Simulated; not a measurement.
This input was run:

```yaml
crystal:
  lattice:
    - [5.556395, 0.0, 0.0]
    - [0.0, 3.333597, 0.0]
    - [0.0, 0.0, 6.504995]
  atoms:
    - { symbol: Hf, position: [0.748682, 0.75, 0.607871] }
    - { symbol: Hf, position: [0.251318, 0.25, 0.392129] }
    - { symbol: Hf, position: [0.248682, 0.75, 0.892129] }
    - { symbol: Hf, position: [0.751318, 0.25, 0.107871] }
    - { symbol: O, position: [0.639499, 0.25, 0.4234] }
    - { symbol: O, position: [0.360501, 0.75, 0.5766] }
    - { symbol: O, position: [0.139499, 0.25, 0.0766] }
    - { symbol: O, position: [0.860501, 0.75, 0.9234] }
    - { symbol: O, position: [0.520794, 0.25, 0.841453] }
    - { symbol: O, position: [0.479206, 0.75, 0.158547] }
    - { symbol: O, position: [0.020794, 0.25, 0.658547] }
    - { symbol: O, position: [0.979206, 0.75, 0.341453] }
hamiltonian:
  xc: revpbe
  pseudopotentials: { kind: paw }
kpoints:
  mp_grid: { grid: [5, 8, 4] }
  band_path:
    path:
      - [[0.0, 0.0, 0.0], [0.0, -0.5, 0.0], [-0.5, -0.5, 0.0], [-0.5, 0.0, 0.0], [0.0, 0.0, 0.0], [0.0, 0.0, -0.5], [0.0, -0.5, -0.5], [-0.5, -0.5, -0.5], [-0.5, 0.0, -0.5], [0.0, 0.0, -0.5]]
      - [[-0.5, 0.0, 0.0], [-0.5, 0.0, -0.5]]
      - [[0.0, -0.5, -0.5], [0.0, -0.5, 0.0]]
      - [[-0.5, -0.5, 0.0], [-0.5, -0.5, -0.5]]
    npoints: 10
scf:
  occupations: { method: fermi_dirac, width: 0.05 }
  n_extra_bands: 30
output:
  forces: true
  stress: true
  eigenvalues: true
  fatbands: false
  write_density: true
  write_potential: true
  elf: true
  volumetric_format: npy
```

System: HfO2, space group Pnma, 12 atoms in the cell.

Method: revPBE, built-in PAW, no spin polarisation, no spin-orbit coupling, 5×8×4 k mesh, 420 eV cutoff, Fermi-Dirac smearing of 0.05 eV.

Predict the main features of the band structure. The path is Γ–X–S–Y–Γ–Z–U–R–T–Z|Y–T|U–X|S–R.

A wide-gap semiconductor or insulator. The gap along this path is 3.50 eV and direct: both edges lie at Γ. The top valence level at Γ is a single band, not degenerate (spin aside). The next level lies only 0.05 eV lower. The top valence band spans 0.8 eV and the lowest conduction band 2.4 eV. The direct gaps are 5.88 eV at X, 4.74 eV at Z and 5.53 eV at T.

Spin-orbit coupling is left out, which matters for Hf. The PAW data sets were made with another functional. LDA, GGA and most meta-GGA functionals understate gaps. The cell is at 7 GPa in this functional. The usual form of HfO2 is monoclinic. In reduced coordinates of the cell that was run, X is (0, −0.5, 0), S is (−0.5, −0.5, 0), Y is (−0.5, 0, 0), Z is (0, 0, −0.5), U is (0, −0.5, −0.5), R is (−0.5, −0.5, −0.5) and T is (−0.5, 0, −0.5).

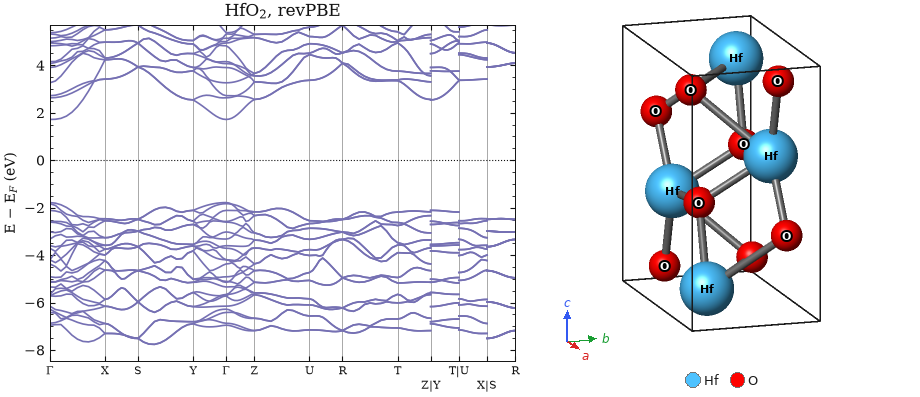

Band structure, beside the structure. Energies are counted from the Fermi level.

Timing: a run of the revPBE band structure behind this (12 atoms in its input) took 7.3 s of wall time on 4 threads of AMD EPYC 9R45 (Zen 5), with a peak memory of 1.3 GiB. Launch command: `dft run input.yaml --threads 4 --pin off --max-ram 11264MiB --backend cpu --events-out ev --progress --plain --runs-dir out`. The host was shared with other jobs. The program was a development build.
